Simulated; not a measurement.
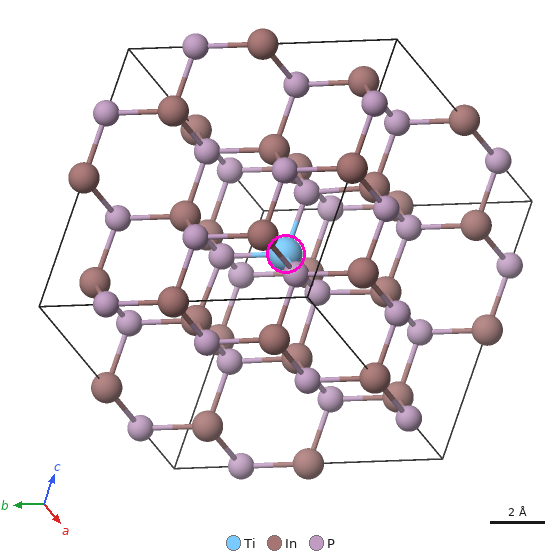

Drawn in the ball-and-stick manner and seen from a general direction. The parallelepiped is the supercell. The host is InP, in a cell of 32 sites, and the cell is neutral. A ring marks the defect's site.

### Name the defect and give its surroundings.

Titanium on an indium site (a substitutional impurity). It is bonded to four P in a tetrahedral arrangement at about 2.5 Å.

Electronic-structure method: DFT PBE, scalar-relativistic, plane waves, PAW. Parameters: a cutoff energy of 420 eV, a 2×2×2 k-point grid, Gaussian smearing of 0.02 eV, collinear spins.

### Does the cell have a net magnetic moment?

Yes, a net moment of 1.0 μB per cell in this solution.

The atoms were relaxed in the host's cell with DFT PBE, scalar-relativistic, plane waves, PAW.

Cost: the PBE relaxation behind this (32 atoms in its input) took 4.8 min on 4 threads of Arm Neoverse V1, with a peak memory of 3.3 GiB. The machine was shared with other jobs. The program was a development build.
